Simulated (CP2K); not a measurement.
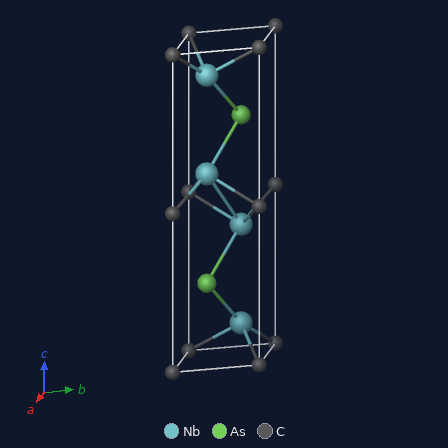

System: Nb₂AsC, space group P6_3/mmc (No. 194). The picture shows the conventional cell.

Structure:
```yaml
crystal:
  lattice:
    - [3.35724, 0.00000, 0.00000]
    - [-1.67862, 2.90746, 0.00000]
    - [0.00000, 0.00000, 11.93196]
  atoms:
    - { symbol: Nb, position: [0.33333, 0.66667, 0.09467] }
    - { symbol: Nb, position: [0.66667, 0.33333, 0.59467] }
    - { symbol: Nb, position: [0.66667, 0.33333, 0.90533] }
    - { symbol: Nb, position: [0.33333, 0.66667, 0.40533] }
    - { symbol: As, position: [0.33333, 0.66667, 0.75000] }
    - { symbol: As, position: [0.66667, 0.33333, 0.25000] }
    - { symbol: C, position: [0.00000, 0.00000, 0.00000] }
    - { symbol: C, position: [0.00000, 0.00000, 0.50000] }
```

Calculation (CP2K 2026.2): DFT in Gaussian orbitals with a plane-wave density, no spin polarisation; energies at scaled volumes of the given cell, shape and fractions fixed, counted from the fit's minimum, third-order Birch-Murnaghan fit. Level: PBEsol.

| setting | value |
| --- | --- |
| k mesh | 9×9×3 |
| occupations | Fermi–Dirac |
| smearing width | 0.05 eV |
| potentials | GTH PBE with UZH TZVP basis |
| density cutoff | 6123 eV |
| program settings | ngrids 5, basis sets Nb TZVP-MOLOPT-PBE-GTH-q13, basis sets As TZVP-MOLOPT-PBE-GTH-q5, basis sets C TZVP-MOLOPT-PBE-GTH-q4, cutoff ry 450 Ry |

What does the calculation give for the energy and pressure against volume? The volume takes the values 13.69, 13.98, 14.27, 14.56, 14.85, 15.14, 15.43 Å³/atom.

A third-order Birch–Murnaghan fit gives V0 = 14.26 Å³/atom, B0 = 229 GPa and B′ = 4.3. The energy is 17.99 meV/atom at volume 13.69 Å³/atom and 59.61 meV/atom at 15.43 Å³/atom; the lowest computed point is at volume 14.27 Å³/atom (0.00 meV/atom), in a single well. The pressure falls from 10.36 GPa at volume 13.69 Å³/atom to −15.23 GPa at 15.43 Å³/atom, and changes sign near 14.26 Å³/atom.

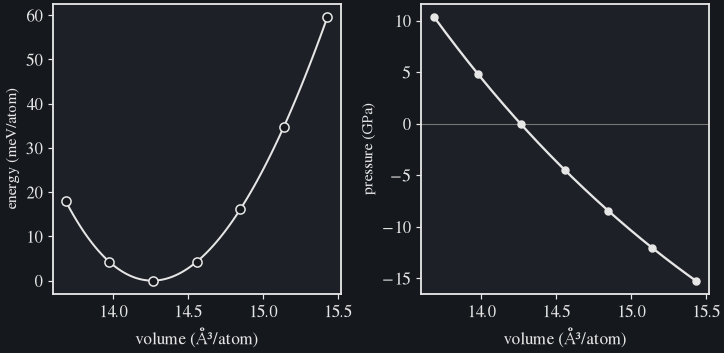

Caveats: shape and atomic fractions are frozen while scaling, which makes layered, chain and framework solids too stiff.

Cost: the PBEsol equation of state behind this (8 atoms in its input) took 8.3 min of wall time on 3 threads of Arm Neoverse V2. The host was shared with other jobs, which can slow a run.
